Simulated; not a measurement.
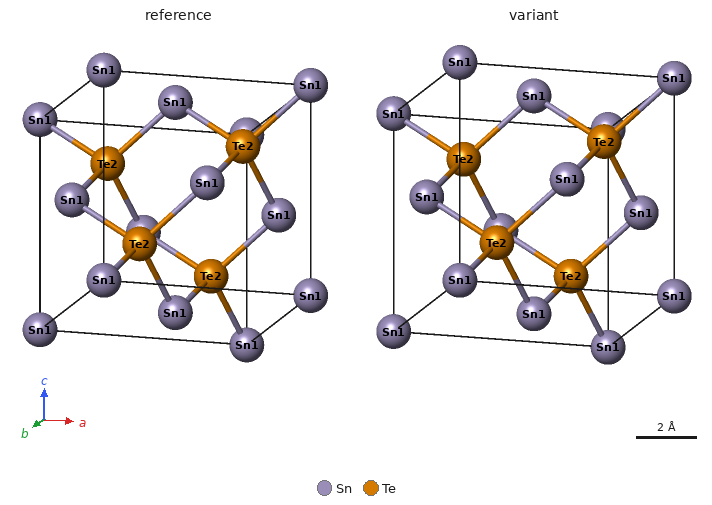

Left: a symmetric starting cell of SnTe. Right: the same structure after one change, at the same scale. Style: ball-and-stick. Shown: the conventional cell (4 times the calculation's cell), from a free direction. Lengths and directions refer to the drawn axes.

Level of theory: DFT PBE, scalar-relativistic, plane waves, PAW. Settings: plane-wave cutoff 420 eV; k-point mesh 8 × 8 × 8; occupations gaussian; smearing width 0.05 eV; no spin polarisation.

What distinguishes the right structure from the left one?

Answer. All lengths are scaled by +3.7 % (volume +11.4 %), the atoms keeping their fractional coordinates. No relaxation follows. The starting cell wasn't computed here and needn't be at equilibrium, so the pressure needn't be due to the change alone.

How do the computed properties respond?

Answer. The pressure is −2.2 GPa (not all of it need come from the change, since the unchanged cell can be under pressure at this level too). All forces vanish by symmetry. Near-neighbour distances before and after: Sn–Te 3.127 → 3.242 Å. The space group stays F-43m (No. 216).

Cost: the PBE single point behind this (2 atoms in its input) took 12 s (wall time) on one thread (processor not recorded). The command was `dft run input.yaml --threads 1 --pin off --max-ram 1331MiB --backend cpu --events-out ev --progress --plain --runs-dir out`. The program was a development build.
